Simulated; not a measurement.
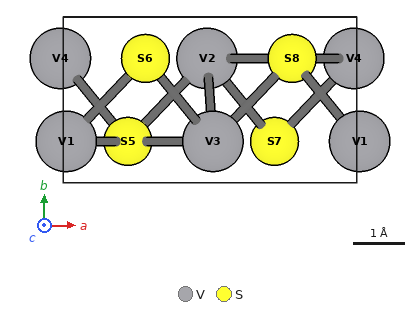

*The structure as given in the input (ball-and-stick view of the cell of the calculation, along the c axis; atoms are numbered from 1 in the order of the input).*

# Single-point calculation of VS (part 1 of 2)

The run: single-point calculation of VS (Pnma, 8 atoms in the cell). Method and program: DFT PBE+U, scalar-relativistic, plane waves, PAW, Ueff = 8 eV on V atom 1 d; Ueff = 8 eV on V atom 2 d; Ueff = 8 eV on V atom 3 d; Ueff = 8 eV on V atom 4 d, spin-polarised.

The structure derives from an entry of the Crystallography Open Database. It belongs to a series of runs on one base structure; here: natural orbitals of the symmetric run, filled by rank. Figures and captions count atoms from 1; the log counts them from 0 in places.

The input:
```yaml
crystal:
  lattice:
    - [5.85399982, 0.0, 0.0]
    - [0.0, 3.3099999, 0.0]
    - [0.0, 0.0, 5.82499982]
  atoms:
    - { symbol: V, position: [0.01, 0.25, 0.81], spin: 3.0 }
    - { symbol: V, position: [0.49, 0.75, 0.31], spin: -3.0 }
    - { symbol: V, position: [0.51, 0.25, 0.69], spin: -3.0 }
    - { symbol: V, position: [0.99, 0.75, 0.19], spin: 3.0 }
    - { symbol: S, position: [0.22, 0.25, 0.42] }
    - { symbol: S, position: [0.28, 0.75, 0.92] }
    - { symbol: S, position: [0.72, 0.25, 0.08] }
    - { symbol: S, position: [0.78, 0.75, 0.58] }
basis:
  ecutwfc: 420
  ecutrho_ratio: 4
kpoints:
  mp_grid: { grid: [3, 6, 3] }
hamiltonian:
  xc: pbe
  hubbard:
    sites:
      - { site: 0, l: d, u_eff: 8.0, starting_ns: [{ spin: up, occupation_matrix: s0up }, { spin: down, occupation_matrix: s0down }] }
      - { site: 1, l: d, u_eff: 8.0, starting_ns: [{ spin: up, occupation_matrix: s1up }, { spin: down, occupation_matrix: s1down }] }
      - { site: 2, l: d, u_eff: 8.0, starting_ns: [{ spin: up, occupation_matrix: s2up }, { spin: down, occupation_matrix: s2down }] }
      - { site: 3, l: d, u_eff: 8.0, starting_ns: [{ spin: up, occupation_matrix: s3up }, { spin: down, occupation_matrix: s3down }] }
    occupation_matrices:
      s0up:
        matrix:
          - [0.74208, -0.3856, 0.0, -0.12605, 0.0]
          - [-0.3856, 0.31763, 0.0, -0.21326, 0.0]
          - [0.0, 0.0, 0.70006, 0.0, 0.42846]
          - [-0.12605, -0.21326, 0.0, 0.90029, 0.0]
          - [0.0, 0.0, 0.42846, 0.0, 0.28994]
      s0down:
        matrix:
          - [0.02, 0.0, 0.0, 0.0, 0.0]
          - [0.0, 0.02, 0.0, 0.0, 0.0]
          - [0.0, 0.0, 0.02, 0.0, 0.0]
          - [0.0, 0.0, 0.0, 0.02, 0.0]
          - [0.0, 0.0, 0.0, 0.0, 0.02]
      s1up:
        matrix:
          - [0.02, 0.0, 0.0, 0.0, 0.0]
          - [0.0, 0.02, 0.0, 0.0, 0.0]
          - [0.0, 0.0, 0.02, 0.0, 0.0]
          - [0.0, 0.0, 0.0, 0.02, 0.0]
          - [0.0, 0.0, 0.0, 0.0, 0.02]
      s1down:
        matrix:
          - [0.74208, 0.3856, 0.0, -0.12605, 0.0]
          - [0.3856, 0.31763, 0.0, 0.21326, 0.0]
          - [0.0, 0.0, 0.70006, 0.0, -0.42846]
          - [-0.12605, 0.21326, 0.0, 0.90029, 0.0]
          - [0.0, 0.0, -0.42846, 0.0, 0.28994]
      s2up:
        matrix:
          - [0.02, 0.0, 0.0, 0.0, 0.0]
          - [0.0, 0.02, 0.0, 0.0, 0.0]
          - [0.0, 0.0, 0.02, 0.0, 0.0]
          - [0.0, 0.0, 0.0, 0.02, 0.0]
          - [0.0, 0.0, 0.0, 0.0, 0.02]
      s2down:
        matrix:
          - [0.74208, 0.3856, 0.0, -0.12605, 0.0]
          - [0.3856, 0.31763, 0.0, 0.21326, 0.0]
          - [0.0, 0.0, 0.70006, 0.0, -0.42846]
          - [-0.12605, 0.21326, 0.0, 0.90029, 0.0]
          - [0.0, 0.0, -0.42846, 0.0, 0.28994]
      s3up:
        matrix:
          - [0.74208, -0.3856, 0.0, -0.12605, 0.0]
          - [-0.3856, 0.31763, 0.0, -0.21326, 0.0]
          - [0.0, 0.0, 0.70006, 0.0, 0.42846]
          - [-0.12605, -0.21326, 0.0, 0.90029, 0.0]
          - [0.0, 0.0, 0.42846, 0.0, 0.28994]
      s3down:
        matrix:
          - [0.02, 0.0, 0.0, 0.0, 0.0]
          - [0.0, 0.02, 0.0, 0.0, 0.0]
          - [0.0, 0.0, 0.02, 0.0, 0.0]
          - [0.0, 0.0, 0.0, 0.02, 0.0]
          - [0.0, 0.0, 0.0, 0.0, 0.02]
    ns_hold: { iters: 10 }
scf:
  occupations: { method: gaussian, width: 0.05 }
  lower_state_search: "off"
  max_iter: 150
output:
  forces: true
  stress: true
  eigenvalues: true
  populations: true
  hubbard:
    sites:
      - { site: 0, l: d }
      - { site: 1, l: d }
      - { site: 2, l: d }
      - { site: 3, l: d }
  write_density: true
  write_potential: true
  elf: true
  volumetric_format: npy
magnetization:
  spin_polarized: true
```

Launch command:
```bash
dft run input.yaml --threads 4 --pin off --max-ram 6144MiB --backend cpu --events-out ev --progress --plain --runs-dir out
```

What the program printed:
```
V: projections on atomic orbitals take those of the free atom [Ne] 3s2 3p6 3d3 4s2, of charge +0.00 (hamiltonian.pseudopotentials.projection_atoms); the dataset's partial waves leave at most 5.8e-7 of an orbital's norm unspanned inside its sphere
S: projections on atomic orbitals take those of the free atom [Ne] 3s2 3p4, of charge +0.00 (hamiltonian.pseudopotentials.projection_atoms); the dataset's partial waves leave at most 1.6e-7 of an orbital's norm unspanned inside its sphere
Engine: dft, aarch64-unknown-linux-gnu
Pseudopotentials: kind: paw
Pseudopotential: V, paw, valence charge 13, recommended cutoff 420 eV (normal), V.paw
Pseudopotential: S, paw, valence charge 6, recommended cutoff 420 eV (normal), S.paw
Functional definition: PBE
  parameter kappa = 0.804
  parameter beta = 0.06672455060314922
  exchange = pbe_x(kappa = kappa, mu = beta*pi^2/3)
  correlation = pbe_c(beta = beta)
Crystal: 8 atoms, lattice volume = 112.870 Å³
Basis set: ecut = 420 eV, 2231 PW (Γ), exchange–correlation on 80×48×80 points (8 copies of the dense FFT grid, shifted against one another)
Bands: 53, of which v1, the nominal top of the filled ones, is band 38 counted from 1 (37 counted from 0)
Symmetry: 4 space group operations
Space group: P21/m (ITA 11), of the structure as read, at distance tolerance 4.8e-5 Å
Magnetic group: BNS 62.448 (UNI 546), of the structure as read, at distance tolerance 4.8e-5 Å
k-points: 20 of 54
Non-local potential: V, projectors of the file, l = 0: 3, l = 1: 2, l = 2: 3, l = 3: 1
Non-local potential: S, projectors of the file, l = 0: 2, l = 1: 2, l = 2: 2
PAW form: soft (Blöchl's): semilocal exchange-correlation on the pseudo side does not see the compensation charge
PAW one-centre angular grid: V, 590 points (default); XC on 64 Gauss nodes
PAW one-centre angular grid: S, 110 points (default); XC on 64 Gauss nodes
Initial density: superposition of atomic densities (chi_scale 0.1, normalization cell, long waves kept (reshape's long-wave potential 0.00 eV rms))
Starting moments: Σ|m| = 12 μB on 4 of 8 sites
Starting magnetic order: altermagnet, d-wave, planar spin-momentum locking; spin-degenerate planes through Γ normal to [0 0 1], [1 0 0] of the run's lattice
Initial wavefunctions: pseudopotential atomic-orbital guess
Functional: x = pbe(κ = 0.804, μ = 0.2195149727645171), c = pbe(β = 0.06672455060314922)
SCF iter   1: F=—  HF=-15243.396509 eV  |F-HF|=—  |Δ(HF+E_count)|=         —  Δρ=5.45e-2 (↑5.45e-2 ↓5.45e-2)  dr2=4.70e0  dr2_m=1.50e0  M=0.000 μB ∫|m|=11.877 μB  β_m=1.00  ethr=3.10e-3  ⟨swp⟩=5.9  Hψ=8240  notcnv=0  defer=12
preconditioner: auto → Resta (q_TF=auto, 2.554 Å⁻¹)  ε∞=6.0  [insulator: Δε(μ)=2.411 eV  Ē_g=10.357 eV  σ=0.050 eV  W_gap=1.00  n_scr=38 (ndim 8)  ℏωp=23.2 eV  f_vac=0.000  D(μ)=0.00/eV (n_scr^D=0)  ε∞_Penn≈6.0]
spin=Collinear: Resta preconditioning applied to the charge; magnetization (m = ρ↑ − ρ↓) channel mixes plain (no charge-response kernel on spin).
SCF iter   2: F=—  HF=-15244.852445 eV  |F-HF|=—  |Δ(HF+E_count)|=    1.46e0  Δρ=2.65e-2 (↑2.65e-2 ↓2.65e-2)  dr2=1.79e0  dr2_m=5.36e-2  M=0.000 μB ∫|m|=11.838 μB  β_m=1.00  ethr=3.10e-3  ⟨swp⟩=3.0  Hψ=4523  notcnv=0  defer=354
SCF iter   3: F=—  HF=-15244.747256 eV  |F-HF|=—  |Δ(HF+E_count)|=   1.05e-1  Δρ=1.01e-2 (↑1.01e-2 ↓1.01e-2)  dr2=2.09e-1  dr2_m=1.36e-2  M=0.000 μB ∫|m|=11.768 μB  β_m=0.30  ethr=2.36e-3  ⟨swp⟩=3.0  Hψ=2918  notcnv=0  defer=354
SCF iter   4: F=—  HF=-15244.840328 eV  |F-HF|=—  |Δ(HF+E_count)|=   9.31e-2  Δρ=3.92e-3 (↑3.92e-3 ↓3.92e-3)  dr2=2.62e-2  dr2_m=7.83e-3  M=0.000 μB ∫|m|=11.751 μB  β_m=0.30  ethr=2.75e-4  ⟨swp⟩=2.7  Hψ=3201  notcnv=0  defer=343
SCF iter   5: F=—  HF=-15244.914480 eV  |F-HF|=—  |Δ(HF+E_count)|=   7.42e-2  Δρ=2.05e-3 (↑2.05e-3 ↓2.05e-3)  dr2=4.60e-3  dr2_m=2.66e-3  M=0.000 μB ∫|m|=11.757 μB  β_m=1.00  ethr=3.45e-5  ⟨swp⟩=2.0  Hψ=3184  notcnv=0  defer=343
SCF iter   6: F=—  HF=-15244.956050 eV  |F-HF|=—  |Δ(HF+E_count)|=   4.16e-2  Δρ=5.52e-4 (↑5.52e-4 ↓5.52e-4)  dr2=3.20e-4  dr2_m=9.74e-5  M=0.000 μB ∫|m|=11.764 μB  β_m=0.30  ethr=6.05e-6  ⟨swp⟩=2.0  Hψ=3548  notcnv=0  defer=343
SCF iter   7: F=—  HF=-15244.972077 eV  |F-HF|=—  |Δ(HF+E_count)|=   1.60e-2  Δρ=4.08e-4 (↑4.08e-4 ↓4.08e-4)  dr2=1.46e-4  dr2_m=1.09e-4  M=0.000 μB ∫|m|=11.758 μB  β_m=0.30  ethr=4.21e-7  ⟨swp⟩=2.0  Hψ=3526  notcnv=0  defer=343
Mixer restart at iter 7: flushing history
spin-set hold released at iteration 7 (site moments contracting): the magnetisation degrees of freedom join the quasi-Newton model from the next iteration; the mixer history was flushed
SCF iter   8: F=—  HF=-15244.979993 eV  |F-HF|=—  |Δ(HF+E_count)|=   7.92e-3  Δρ=3.33e-4 (↑3.33e-4 ↓3.33e-4)  dr2=7.74e-5  dr2_m=8.06e-5  M=0.000 μB ∫|m|=11.755 μB  β_m=0.65  ethr=1.92e-7  ⟨swp⟩=2.0  Hψ=3297  notcnv=0  defer=343
SCF iter   9: F=—  HF=-15244.988084 eV  |F-HF|=—  |Δ(HF+E_count)|=   8.09e-3  Δρ=9.85e-5 (↑9.85e-5 ↓9.84e-5)  dr2=3.51e-6  dr2_m=9.14e-6  M=0.000 μB ∫|m|=11.746 μB  β_m=0.82  ethr=1.02e-7  ⟨swp⟩=2.8  Hψ=3927  notcnv=0  defer=343
SCF iter  10: F=—  HF=-15244.988089 eV  |F-HF|=—  |Δ(HF+E_count)|=   4.56e-6  Δρ=2.25e-5 (↑2.25e-5 ↓2.25e-5)  dr2=1.01e-6  dr2_m=2.99e-7  M=0.000 μB ∫|m|=11.746 μB  β_m=0.90  ethr=4.62e-9  ⟨swp⟩=2.1  Hψ=3260  notcnv=0  defer=343
SCF iter  11: F=—  HF=-15244.988090 eV  |F-HF|=—  |Δ(HF+E_count)|=   9.05e-7  Δρ=1.15e-5 (↑1.15e-5 ↓1.14e-5)  dr2=3.07e-7  dr2_m=4.60e-8  M=0.000 μB ∫|m|=11.745 μB  β_m=0.90  ethr=1.33e-9  ⟨swp⟩=2.0  Hψ=3138  notcnv=0  defer=343
Mixer restart at iter 11: flushing history
SCF iter  12: F=—  HF=-15244.988561 eV  |F-HF|=—  |Δ(HF+E_count)|=         —  Δρ=9.79e-6 (↑9.79e-6 ↓9.74e-6)  dr2=2.04e-7  dr2_m=4.46e-8  M=0.000 μB ∫|m|=11.746 μB  β_m=0.90  ethr=4.04e-10  ⟨swp⟩=2.0  Hψ=2228  notcnv=0  defer=343
SCF iter  13: F=—  HF=-15245.909040 eV  |F-HF|=—  |Δ(HF+E_count)|=   9.20e-1  Δρ=3.95e-3 (↑3.95e-3 ↓3.95e-3)  dr2=1.02e-1  dr2_m=7.24e-4  M=0.000 μB ∫|m|=11.810 μB  β_m=0.23  ethr=2.68e-10  ⟨swp⟩=6.5  Hψ=8149  notcnv=0  defer=341
SCF iter  14: F=—  HF=-15245.918508 eV  |F-HF|=—  |Δ(HF+E_count)|=   9.47e-3  Δρ=2.60e-3 (↑2.60e-3 ↓2.60e-3)  dr2=4.78e-2  dr2_m=2.19e-4  M=0.000 μB ∫|m|=11.810 μB  β_m=0.39  ethr=2.68e-10  ⟨swp⟩=5.0  Hψ=7072  notcnv=0  defer=362
SCF iter  15: F=—  HF=-15245.923743 eV  |F-HF|=—  |Δ(HF+E_count)|=   5.24e-3  Δρ=8.19e-4 (↑8.19e-4 ↓8.19e-4)  dr2=3.08e-3  dr2_m=1.37e-4  M=0.000 μB ∫|m|=11.814 μB  β_m=0.80  ethr=2.68e-10  ⟨swp⟩=6.1  Hψ=7453  notcnv=0  defer=362
SCF iter  16: F=—  HF=-15245.937226 eV  |F-HF|=—  |Δ(HF+E_count)|=   1.35e-2  Δρ=1.61e-4 (↑1.61e-4 ↓1.61e-4)  dr2=6.65e-5  dr2_m=7.39e-6  M=0.000 μB ∫|m|=11.836 μB  β_m=0.90  ethr=2.68e-10  ⟨swp⟩=5.3  Hψ=6828  notcnv=0  defer=362
SCF iter  17: F=—  HF=-15245.937275 eV  |F-HF|=—  |Δ(HF+E_count)|=   4.83e-5  Δρ=3.96e-5 (↑3.96e-5 ↓3.96e-5)  dr2=4.35e-6  dr2_m=5.18e-7  M=0.000 μB ∫|m|=11.841 μB  β_m=0.95  ethr=2.68e-10  ⟨swp⟩=4.0  Hψ=4749  notcnv=0  defer=364
SCF iter  18: F=—  HF=-15245.937278 eV  |F-HF|=—  |Δ(HF+E_count)|=   3.25e-6  Δρ=1.80e-5 (↑1.80e-5 ↓1.80e-5)  dr2=8.79e-7  dr2_m=1.09e-7  M=0.000 μB ∫|m|=11.843 μB  β_m=0.98  ethr=2.68e-10  ⟨swp⟩=3.0  Hψ=3988  notcnv=0  defer=364
SCF iter  19: F=-15245.937278 eV  HF=-15245.937278 eV  |F-HF|=2.96e-8  |Δ(HF+E_count)|=   7.34e-8  Δρ=3.27e-6 (↑3.27e-6 ↓3.27e-6)  dr2=1.67e-8  dr2_m=4.39e-9  M=0.000 μB ∫|m|=11.843 μB  ethr=1.32e-10  ⟨swp⟩=15.1  Hψ=15732  notcnv=0
SCF 1 converged in 19 iterations: F = -15245.937278 eV  dr2 = 1.67e-8
  greatest PAW one-centre occupation: 1.000 electrons in one spin orbital (limit 2), on the V atom at site 3 (counted from 0), in its partial waves of l = 1
SCF converged after 19 iterations
Magnetization: 0.0000 μB (38.0000 up, 38.0000 down)
Absolute magnetization: 11.8343 μB (∫|ρ↑−ρ↓|, with the PAW one-centre terms)
Spin contamination: 5.9544 ħ² per cell (⟨S²⟩ above its minimum at these occupations)
Per-site moments (μB) at R_I (Å): [(2.3507409400413493, 0.9546137446963479), (-2.3507409685371132, 0.9546137446963482), (-2.3507409685371137, 0.9546137446963482), (2.3507409400413497, 0.9546137446963482), (-0.027259148246461546, 0.9546137446963482), (0.027259154531893887, 0.9546137446963482), (0.027259154531893738, 0.9546137446963479), (-0.027259148246461546, 0.9546137446963482)]
Free energy (F): -15245.937278 eV
Harris-Foulkes:  -15245.937278 eV  (|F-HF|=2.96e-8)
Internal energy: -15245.937278 eV  (E = F + TS)
E sigma→0 (E₀):  -15245.937278 eV
Fermi energy:    14.791646 eV
--- Per-component energies (eV) ---
  E_band       = -617.283468
  E_kinetic    = 1807.378651
  E_local      = -4957.717736  (includes V_loc(G=0)·N_el)
  E_nonlocal   = -39.320364
  E_hartree    = 2234.673038
  E_xc         = -920.406395
  E_vxc        = -1024.460271  (∫ρ·V_xc dr)
  E_hubbard    = 10.832195  (on-site DFT+U / exact-exchange correction)
  E_vhub       = -36.876460  (the Hubbard potential's part of the band-sum identity)
  E_paw        = -6871.462491  (= ΣΔE_a)
  E_vpaw       = -835.635395  (= ΣTr[D̂ρ^β])
  E_aug_tail   = 0.001105  (compensation charges beyond the density's cutoff)
  E_ewald      = -6509.915280
  E_smearing   = -0.000000  (= −TS)
  E_closure    = -0.000000  (closes the sum)
  Σ components = -15245.937278   (vs F -15245.937278, Δ=0.00e0)
```

Timing: the run behind this (8 atoms in its input) took 20 s on 4 threads of Arm Neoverse N1, with a peak memory of 0.62 GiB. The host was shared, so the time is rough. The program was a development build.
